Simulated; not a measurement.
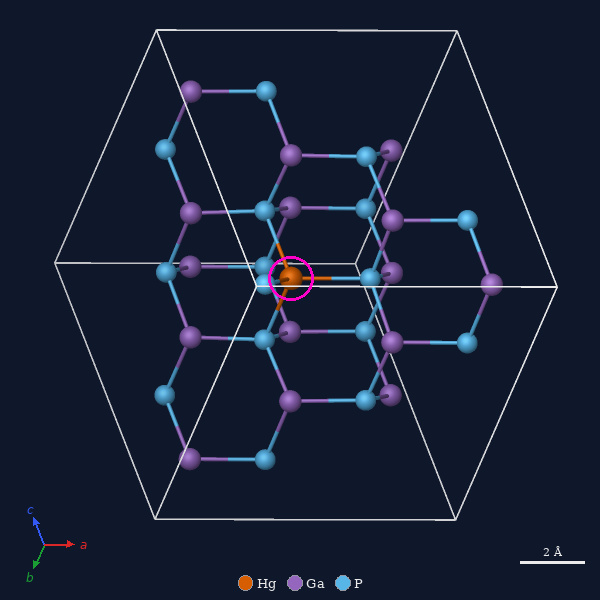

The crystal in a ball-and-stick representation, seen from a general direction. The supercell is outlined; an atom on or near a face, edge or corner is repeated at each equivalent position. The host is GaP, in a cell of 32 sites, and the cell carries a charge of -1. A ring marks the defect's site.

**Which defect is modelled here, and what are its neighbours?**

Mercury on a gallium site (a substitutional impurity). It is bonded to four P in a tetrahedral arrangement at about 2.5 Å.

The atoms were relaxed in the host's cell with DFT PBE, scalar-relativistic, plane waves, PAW.

Timing: the PBE relaxation behind this (32 atoms in its input) took 24 s (wall time) on 8 threads of Arm Neoverse V1, with a peak memory of 1.5 GiB. The machine was shared, so the time is rough. The program was a development build.
